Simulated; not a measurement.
## Geometry relaxation of C (part 3 of 5)

C (slab, 7 atoms in the cell); DFT PBE+D3(BJ), scalar-relativistic, plane waves, PAW, spin-polarised; cutoff 420 eV, 12×12×1 k-mesh, Gaussian smearing of 0.05 eV, collinear spins. The structure derives from an entry of the Crystallography Open Database. The input holds or restrains some coordinates. It belongs to a series of runs on one base structure; here: C put at a bridge C-C site.

Geometry of the input (Å; fractional positions):
```
2.4650  0.0000  0.0000
-1.2325  2.1348  0.0000
0.0000  0.0000  25.6987
C  0.6667  0.3333  0.3308
C  0.3333  0.6667  0.3308
C  0.3333  0.6667  0.4611
C  0.0000  0.0000  0.4611
C  0.0000  0.0000  0.5914
C  0.6667  0.3333  0.5914
C  0.8333  0.6667  0.6443
```

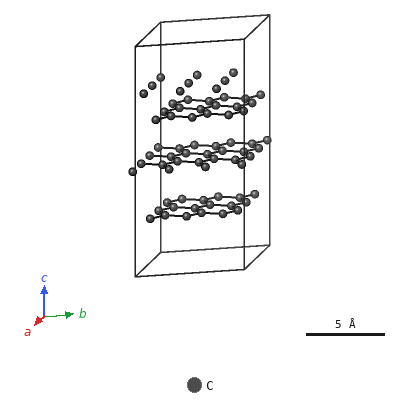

Figure 1. The geometry at step 12 of the log (ball-and-stick view of the 3 × 3 repeat of the cell, with the vacuum cut short, seen slightly off an axis).

Log, continued
```
SCF iter   1: F=—  HF=-1751.386069 eV  |F-HF|=—  |Δ(HF+E_count)|=         —  Δρ=6.34e-3 (↑6.20e-3 ↓6.34e-3)  dr2=2.41e-1  dr2_m=5.23e-4  M=0.000 μB ∫|m|=0.015 μB  β_m=0.30  ethr=8.65e-4  p=-0.095 e·Å  D=-1.27e-1 V/Å  ΔV_dip=3.26 eV  dr2_dipole=2.31e-2  V_vac-E_F(+/−)=7.27/4.01 eV  ⟨swp⟩=1.0  Hψ=8568  notcnv=0  defer=280
efield: sawtooth ramp at fractional position 0.9675 (handed on by an earlier solve), width 0.0400; the density the first Hamiltonian is built on has a dipole p = -0.095 e·Å; the dipole correction subtracts the counter field D = -1.27e-1 V/Å, which shifts the + side's vacuum level by +3.26 eV against the − side's; the planar-averaged density in the ramp window peaks in size at 2.7e-7 e/Å³
preconditioner: auto → LDOS  [metal: Δε(μ)=0.006 eV  Ē_g=15.143 eV  σ=0.050 eV  W_gap=0.07  n_scr=16 (ndim 8)  ℏωp=16.9 eV  f_vac=0.554  D(μ)=2.11/eV (n_scr^D=12)]
spin=Collinear: LDOS preconditioning applied to the charge; magnetization (m = ρ↑ − ρ↓) channel mixes plain (no charge-response kernel on spin).
SCF iter   2: F=—  HF=-1751.342639 eV  |F-HF|=—  |Δ(HF+E_count)|=   4.34e-2  Δρ=3.65e-3 (↑3.57e-3 ↓3.65e-3)  dr2=6.73e-2  dr2_m=3.15e-4  M=0.001 μB ∫|m|=0.012 μB  β_m=0.42  ethr=8.60e-4  p=-0.094 e·Å  D=-1.26e-1 V/Å  ΔV_dip=3.23 eV  dr2_dipole=1.26e-2  V_vac-E_F(+/−)=7.31/4.08 eV  ⟨swp⟩=2.4  Hψ=2531  notcnv=0  defer=280
density mixer auto → msr1: a metal under ldos (density of states about μ 0.47 of a free-electron gas's, 16 screened modes)
SCF iter   3: F=—  HF=-1751.332610 eV  |F-HF|=—  |Δ(HF+E_count)|=   1.00e-2  Δρ=1.21e-3 (↑1.21e-3 ↓1.21e-3)  dr2=1.36e-2  dr2_m=9.46e-5  M=0.001 μB ∫|m|=0.007 μB  β_m=0.54  ethr=2.40e-4  p=-0.093 e·Å  D=-1.24e-1 V/Å  ΔV_dip=3.20 eV  dr2_dipole=5.27e-3  V_vac-E_F(+/−)=7.34/4.14 eV  ⟨swp⟩=2.5  Hψ=2903  notcnv=0  defer=282
SCF iter   4: F=—  HF=-1751.333140 eV  |F-HF|=—  |Δ(HF+E_count)|=   5.30e-4  Δρ=6.67e-4 (↑6.66e-4 ↓6.67e-4)  dr2=3.04e-2  dr2_m=1.07e-5  M=0.001 μB ∫|m|=0.003 μB  β_m=0.41  ethr=4.84e-5  p=-0.086 e·Å  D=-1.16e-1 V/Å  ΔV_dip=2.97 eV  dr2_dipole=1.55e-2  V_vac-E_F(+/−)=7.34/4.36 eV  ⟨swp⟩=2.0  Hψ=2255  notcnv=0  defer=282  recentre
SCF iter   5: F=—  HF=-1751.332142 eV  |F-HF|=—  |Δ(HF+E_count)|=   9.98e-4  Δρ=5.76e-4 (↑5.76e-4 ↓5.76e-4)  dr2=5.70e-3  dr2_m=3.13e-5  M=0.001 μB ∫|m|=0.004 μB  β_m=0.51  ethr=4.84e-5  p=-0.091 e·Å  D=-1.22e-1 V/Å  ΔV_dip=3.13 eV  dr2_dipole=2.39e-3  V_vac-E_F(+/−)=7.35/4.21 eV  ⟨swp⟩=1.4  Hψ=2512  notcnv=0  defer=282
SCF iter   6: F=—  HF=-1751.332104 eV  |F-HF|=—  |Δ(HF+E_count)|=   3.85e-5  Δρ=1.78e-4 (↑1.78e-4 ↓1.77e-4)  dr2=1.01e-4  dr2_m=6.20e-6  M=0.001 μB ∫|m|=0.002 μB  β_m=0.58  ethr=2.04e-5  p=-0.090 e·Å  D=-1.21e-1 V/Å  ΔV_dip=3.10 eV  dr2_dipole=4.38e-6  V_vac-E_F(+/−)=7.35/4.25 eV  ⟨swp⟩=1.2  Hψ=1726  notcnv=0  defer=282
SCF iter   7: F=—  HF=-1751.332164 eV  |F-HF|=—  |Δ(HF+E_count)|=   6.01e-5  Δρ=7.58e-5 (↑7.58e-5 ↓7.23e-5)  dr2=1.51e-4  dr2_m=1.15e-6  M=0.001 μB ∫|m|=0.001 μB  β_m=0.58  ethr=3.59e-7  p=-0.090 e·Å  D=-1.21e-1 V/Å  ΔV_dip=3.10 eV  dr2_dipole=6.08e-5  V_vac-E_F(+/−)=7.35/4.25 eV  ⟨swp⟩=2.2  Hψ=2891  notcnv=0  defer=282
iter 8 did not close the SCF: its close was put off for a magnetic moment that had not settled (scf_convergence_deferred on its scf_iter line)
SCF iter   8: F=-1751.332176 eV  HF=-1751.332176 eV  |F-HF|=1.70e-7  |Δ(HF+E_count)|=   1.19e-5  Δρ=3.76e-5 (↑3.44e-5 ↓3.76e-5)  dr2=6.66e-6  dr2_m=2.25e-7  M=0.001 μB ∫|m|=0.001 μB  β_m=0.53  ethr=3.57e-7  p=-0.090 e·Å  D=-1.21e-1 V/Å  ΔV_dip=3.10 eV  dr2_dipole=1.73e-13  V_vac-E_F(+/−)=7.36/4.25 eV  ⟨swp⟩=21.2  Hψ=19792  notcnv=0
iter 9 did not close the SCF: its close was put off for a magnetic moment that had not settled (scf_convergence_deferred on its scf_iter line)
SCF iter   9: F=-1751.332170 eV  HF=-1751.332179 eV  |F-HF|=8.64e-6  |Δ(HF+E_count)|=   2.84e-6  Δρ=2.17e-5 (↑1.41e-5 ↓2.17e-5)  dr2=7.37e-6  dr2_m=6.62e-8  M=0.002 μB ∫|m|=0.002 μB  β_m=0.53  ethr=2.38e-8  p=-0.090 e·Å  D=-1.21e-1 V/Å  ΔV_dip=3.11 eV  dr2_dipole=3.02e-6  V_vac-E_F(+/−)=7.36/4.25 eV  ⟨swp⟩=13.5  Hψ=16158  notcnv=0
iter 10 did not close the SCF: its close was put off for a magnetic moment that had not settled (scf_convergence_deferred on its scf_iter line)
SCF iter  10: F=-1751.332179 eV  HF=-1751.332179 eV  |F-HF|=5.70e-7  |Δ(HF+E_count)|=   6.20e-7  Δρ=1.42e-5 (↑7.95e-6 ↓1.42e-5)  dr2=9.78e-7  dr2_m=8.25e-8  M=0.002 μB ∫|m|=0.002 μB  β_m=0.57  ethr=2.38e-8  p=-0.090 e·Å  D=-1.21e-1 V/Å  ΔV_dip=3.11 eV  dr2_dipole=2.65e-7  V_vac-E_F(+/−)=7.36/4.25 eV  ⟨swp⟩=13.1  Hψ=15120  notcnv=0
iter 11 did not close the SCF: its close was put off for a magnetic moment that had not settled (scf_convergence_deferred on its scf_iter line)
SCF iter  11: F=-1751.332180 eV  HF=-1751.332180 eV  |F-HF|=2.91e-8  |Δ(HF+E_count)|=   4.07e-7  Δρ=1.29e-5 (↑9.78e-6 ↓1.29e-5)  dr2=2.75e-7  dr2_m=1.50e-7  M=0.003 μB ∫|m|=0.003 μB  β_m=0.78  ethr=3.49e-9  p=-0.090 e·Å  D=-1.21e-1 V/Å  ΔV_dip=3.11 eV  dr2_dipole=1.12e-7  V_vac-E_F(+/−)=7.36/4.25 eV  ⟨swp⟩=11.7  Hψ=14664  notcnv=0
iter 12 did not close the SCF: its close was put off for a magnetic moment that had not settled (scf_convergence_deferred on its scf_iter line)
SCF iter  12: F=-1751.332180 eV  HF=-1751.332180 eV  |F-HF|=1.61e-7  |Δ(HF+E_count)|=   6.97e-7  Δρ=1.78e-5 (↑1.78e-5 ↓1.49e-5)  dr2=3.64e-7  dr2_m=3.23e-7  M=0.004 μB ∫|m|=0.004 μB  β_m=0.89  ethr=9.81e-10  p=-0.090 e·Å  D=-1.21e-1 V/Å  ΔV_dip=3.11 eV  dr2_dipole=1.63e-7  V_vac-E_F(+/−)=7.36/4.25 eV  ⟨swp⟩=11.1  Hψ=14742  notcnv=0
iter 13 did not close the SCF: its close was put off for a magnetic moment that had not settled (scf_convergence_deferred on its scf_iter line)
SCF iter  13: F=-1751.332182 eV  HF=-1751.332181 eV  |F-HF|=4.39e-7  |Δ(HF+E_count)|=   7.13e-7  Δρ=2.14e-5 (↑2.14e-5 ↓2.03e-5)  dr2=7.13e-8  dr2_m=5.36e-7  M=0.005 μB ∫|m|=0.005 μB  β_m=0.95  ethr=9.81e-10  p=-0.090 e·Å  D=-1.21e-1 V/Å  ΔV_dip=3.11 eV  dr2_dipole=2.39e-8  V_vac-E_F(+/−)=7.36/4.25 eV  ⟨swp⟩=10.1  Hψ=14239  notcnv=0
iter 14 did not close the SCF: its close was put off for a magnetic moment that had not settled (scf_convergence_deferred on its scf_iter line)
SCF iter  14: F=-1751.332181 eV  HF=-1751.332180 eV  |F-HF|=2.09e-7  |Δ(HF+E_count)|=   8.51e-7  Δρ=1.49e-5 (↑1.49e-5 ↓1.46e-5)  dr2=5.42e-8  dr2_m=2.68e-7  M=0.004 μB ∫|m|=0.004 μB  β_m=0.97  ethr=2.54e-10  p=-0.090 e·Å  D=-1.21e-1 V/Å  ΔV_dip=3.11 eV  dr2_dipole=1.09e-8  V_vac-E_F(+/−)=7.36/4.25 eV  ⟨swp⟩=10.3  Hψ=14256  notcnv=0
iter 15 did not close the SCF: its close was put off for a magnetic moment that had not settled (scf_convergence_deferred on its scf_iter line)
SCF iter  15: F=-1751.332180 eV  HF=-1751.332180 eV  |F-HF|=5.37e-8  |Δ(HF+E_count)|=   7.29e-7  Δρ=6.48e-6 (↑6.48e-6 ↓5.89e-6)  dr2=1.54e-8  dr2_m=4.58e-8  M=0.001 μB ∫|m|=0.001 μB  β_m=0.99  ethr=1.94e-10  p=-0.090 e·Å  D=-1.21e-1 V/Å  ΔV_dip=3.11 eV  dr2_dipole=2.81e-10  V_vac-E_F(+/−)=7.36/4.25 eV  ⟨swp⟩=9.5  Hψ=14603  notcnv=0
SCF iter  16: F=-1751.332180 eV  HF=-1751.332180 eV  |F-HF|=1.13e-9  |Δ(HF+E_count)|=   1.17e-7  Δρ=1.86e-6 (↑1.66e-6 ↓1.86e-6)  dr2=5.78e-9  dr2_m=2.78e-9  M=0.000 μB ∫|m|=0.000 μB  ethr=5.51e-11  p=-0.090 e·Å  D=-1.21e-1 V/Å  ΔV_dip=3.11 eV  dr2_dipole=5.21e-10  V_vac-E_F(+/−)=7.36/4.25 eV  ⟨swp⟩=9.4  Hψ=14212  notcnv=0
the starting moments were not kept: the SCF closed with an absolute magnetisation of 3.6e-4 μB, where they sum to 2 μB in size (1 site). That is at most 0.1 of that sum. Measured as dr2_m measures the in/out step, that magnetisation stands 5.7e-8 eV from none, at or under the dr2_threshold of 1.0e-4 eV: it is no larger than a step whose dr2_m would equal this threshold.
The SCF converged. Along the directions that its mixing steps explored, a Ritz value of the dielectric operator 1 − χ₀K read negative at each of the last 4 readings (its real part and the size of its imaginary part sum to between -0.28 and -0.19).
SCF 2 converged in 16 iterations: F = -1751.332180 eV  dr2 = 5.78e-9
[... from here on the iterations of each SCF are left out, up to the last one ...]
relax step   2: F+E_penalty+E_count = -1751.33217951 eV  Δ(F+E_penalty+E_count) = -1.681e-1 eV  max|allowed force component| = 3.006e0 eV/Å  Δτ_max = 0.0736 Å  (16 SCF iters, dr2 threshold 1.00e-4 eV, accepted)
[... from here on the SCF iterations and repeated set-up lines of each step are left out, up to the last step ...]
SCF 3 converged in 24 iterations: F = -1751.695430 eV  dr2 = 7.68e-11
relax step   3: F+E_penalty+E_count = -1751.69542977 eV  Δ(F+E_penalty+E_count) = -3.633e-1 eV  max|allowed force component| = 4.733e-1 eV/Å  Δτ_max = 0.1943 Å  (24 SCF iters, accepted)
SCF 4 converged in 16 iterations: F = -1751.699353 eV  dr2 = 1.78e-11
relax step   4: F+E_penalty+E_count = -1751.69935308 eV  Δ(F+E_penalty+E_count) = -3.923e-3 eV  max|allowed force component| = 4.422e-1 eV/Å  Δτ_max = 0.0626 Å  (16 SCF iters, accepted)
SCF 5 converged in 14 iterations: F = -1751.702195 eV  dr2 = 2.79e-11
relax step   5: F+E_penalty+E_count = -1751.70219451 eV  Δ(F+E_penalty+E_count) = -2.841e-3 eV  max|allowed force component| = 9.028e-3 eV/Å  Δτ_max = 0.0444 Å  (14 SCF iters, accepted)
SCF 6 converged in 15 iterations: F = -1751.702564 eV  dr2 = 2.96e-11
relax step   6: F+E_penalty+E_count = -1751.70256424 eV  Δ(F+E_penalty+E_count) = -3.697e-4 eV  max|allowed force component| = 3.564e-2 eV/Å  Δτ_max = 0.0372 Å  (15 SCF iters, accepted)
SCF 7 converged in 17 iterations: F = -1751.703258 eV  dr2 = 4.40e-11
relax step   7: F+E_penalty+E_count = -1751.70325794 eV  Δ(F+E_penalty+E_count) = -6.937e-4 eV  max|allowed force component| = 6.059e-2 eV/Å  Δτ_max = 0.1349 Å  (17 SCF iters, accepted)
SCF 8 converged in 16 iterations: F = -1751.703564 eV  dr2 = 1.10e-11
relax step   8: F+E_penalty+E_count = -1751.70356417 eV  Δ(F+E_penalty+E_count) = -3.062e-4 eV  max|allowed force component| = 3.249e-2 eV/Å  Δτ_max = 0.0676 Å  (16 SCF iters, accepted)
SCF 9 converged in 19 iterations: F = -1751.704303 eV  dr2 = 1.30e-11
relax step   9: F+E_penalty+E_count = -1751.70430325 eV  Δ(F+E_penalty+E_count) = -7.391e-4 eV  max|allowed force component| = 7.464e-2 eV/Å  Δτ_max = 0.1950 Å  (19 SCF iters, accepted)
SCF 10 converged in 20 iterations: F = -1751.705460 eV  dr2 = 3.75e-12
relax step  10: F+E_penalty+E_count = -1751.70546050 eV  Δ(F+E_penalty+E_count) = -1.157e-3 eV  max|allowed force component| = 1.085e-1 eV/Å  Δτ_max = 0.1948 Å  (20 SCF iters, accepted)
SCF 11 converged in 18 iterations: F = -1751.707363 eV  dr2 = 7.48e-11
relax step  11: F+E_penalty+E_count = -1751.70736338 eV  Δ(F+E_penalty+E_count) = -1.903e-3 eV  max|allowed force component| = 9.379e-2 eV/Å  Δτ_max = 0.1947 Å  (18 SCF iters, accepted)
SCF 12 converged in 17 iterations: F = -1751.710813 eV  dr2 = 1.34e-10
relax step  12: F+E_penalty+E_count = -1751.71081299 eV  Δ(F+E_penalty+E_count) = -3.450e-3 eV  max|allowed force component| = 1.540e-1 eV/Å  Δτ_max = 0.1940 Å  (17 SCF iters, accepted)
SCF 13 converged in 17 iterations: F = -1751.717528 eV  dr2 = 1.40e-11
relax step  13: F+E_penalty+E_count = -1751.71752808 eV  Δ(F+E_penalty+E_count) = -6.715e-3 eV  max|allowed force component| = 2.235e-1 eV/Å  Δτ_max = 0.1921 Å  (17 SCF iters, accepted)
SCF 14 converged in 17 iterations: F = -1751.731440 eV  dr2 = 2.30e-11
relax step  14: F+E_penalty+E_count = -1751.73143990 eV  Δ(F+E_penalty+E_count) = -1.391e-2 eV  max|allowed force component| = 3.244e-1 eV/Å  Δτ_max = 0.1967 Å  (17 SCF iters, accepted)
SCF 15 converged in 16 iterations: F = -1751.769711 eV  dr2 = 2.18e-11
relax step  15: F+E_penalty+E_count = -1751.76971144 eV  Δ(F+E_penalty+E_count) = -3.827e-2 eV  max|allowed force component| = 4.633e-1 eV/Å  Δτ_max = 0.1916 Å  (16 SCF iters, accepted)
SCF 16 converged in 14 iterations: F = -1751.840876 eV  dr2 = 5.61e-11
relax step  16: F+E_penalty+E_count = -1751.84087596 eV  Δ(F+E_penalty+E_count) = -7.116e-2 eV  max|allowed force component| = 6.425e-1 eV/Å  Δτ_max = 0.1954 Å  (14 SCF iters, accepted)
SCF 17 converged in 16 iterations: F = -1751.914748 eV  dr2 = 2.81e-12
relax step  17: F+E_penalty+E_count = -1751.91474756 eV  Δ(F+E_penalty+E_count) = -7.387e-2 eV  max|allowed force component| = 6.262e-1 eV/Å  Δτ_max = 0.1903 Å  (16 SCF iters, accepted)
SCF 18 converged in 14 iterations: F = -1751.949523 eV  dr2 = 1.93e-10
relax step  18: F+E_penalty+E_count = -1751.94952327 eV  Δ(F+E_penalty+E_count) = -3.478e-2 eV  max|allowed force component| = 5.025e-1 eV/Å  Δτ_max = 0.1948 Å  (14 SCF iters, accepted)
SCF 19 converged in 12 iterations: F = -1751.967839 eV  dr2 = 7.85e-12
relax step  19: F+E_penalty+E_count = -1751.96783886 eV  Δ(F+E_penalty+E_count) = -1.832e-2 eV  max|allowed force component| = 8.308e-2 eV/Å  Δτ_max = 0.0475 Å  (12 SCF iters, accepted)
SCF 20 converged in 11 iterations: F = -1751.968263 eV  dr2 = 1.28e-11
relax step  20: F+E_penalty+E_count = -1751.96826332 eV  Δ(F+E_penalty+E_count) = -4.245e-4 eV  max|allowed force component| = 5.595e-3 eV/Å  Δτ_max = 0.0197 Å  (11 SCF iters, accepted)
SCF 21 converged in 14 iterations: F = -1751.968758 eV  dr2 = 1.03e-11
relax step  21: F+E_penalty+E_count = -1751.96875834 eV  Δ(F+E_penalty+E_count) = -4.950e-4 eV  max|allowed force component| = 1.091e-2 eV/Å  Δτ_max = 0.1924 Å  (14 SCF iters, accepted)
SCF 22 converged in 15 iterations: F = -1751.968290 eV  dr2 = 2.35e-10
relax step  22: F+E_penalty+E_count = -1751.96829016 eV  Δ(F+E_penalty+E_count) = +4.682e-4 eV  max|allowed force component| = 6.184e-2 eV/Å  Δτ_max = 0.1965 Å  (15 SCF iters, rejected (line search))
iter 1 solved again at ethr=6.14e-4 eV; its pass at ethr=3.10e-3 eV (dr2=1.72e-1 eV) is discarded
```

The PBE+D3(BJ) relaxation behind this (7 atoms in its input) took 41 min of wall time on one thread of Arm Neoverse N1, with a peak memory of 0.55 GiB. Command: `dft run input.yaml --threads 1 --pin off --max-ram 2560MiB --backend cpu --events-out ev --progress --plain --runs-dir out`. The host was shared, and the program was a development build.
